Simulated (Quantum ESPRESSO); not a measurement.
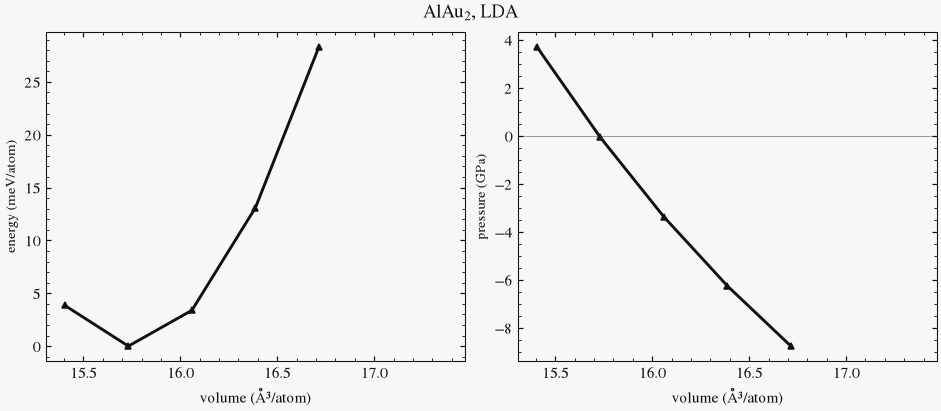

The figure shows the energy and pressure against volume for AlAu₂, space group I4/mmm (No. 139).

Cell as given: a = 4.994 Å, b = 4.994 Å, c = 4.994 Å, α = 140.89°, β = 140.89°, γ = 56.50°; 3 atoms.

How it was computed, with Quantum ESPRESSO 7.5: plane-wave DFT, no spin polarisation; energies at scaled volumes of the given cell, shape and fractions fixed, counted from the fit's minimum, third-order Birch-Murnaghan fit. Level: LDA.

- k mesh: 11×11×11
- occupations: Fermi–Dirac
- smearing width: 0.05 eV
- potentials: GBRV 1.5 LDA
- wave cutoff: 612.3 eV
- density cutoff: 4898 eV

The points at volume 17.04 Å³/atom and 17.37 Å³/atom are left out of the plot. What values does the calculation give there?

```json
{"volume (Å³/atom)": "17.04", "energy (meV/atom)": "48.35", "pressure (GPa)": "-10.94"}
{"volume (Å³/atom)": "17.37", "energy (meV/atom)": "72.58", "pressure (GPa)": "-12.85"}
```

Keep in mind: spin-orbit coupling left out, heavy elements; the atomic fractions, and in a volume scan the shape, are frozen while scaling, which makes layered, chain and framework solids too stiff.

The LDA equation of state behind this (3 atoms in its input) took 8.1 min (wall time) on 2 MPI ranks of Arm Neoverse V2. Launch command: `OMP_NUM_THREADS=1 mpirun -n 2 pw.x -nk 2 -in pw.in > pw.out`. The host was shared with other jobs.
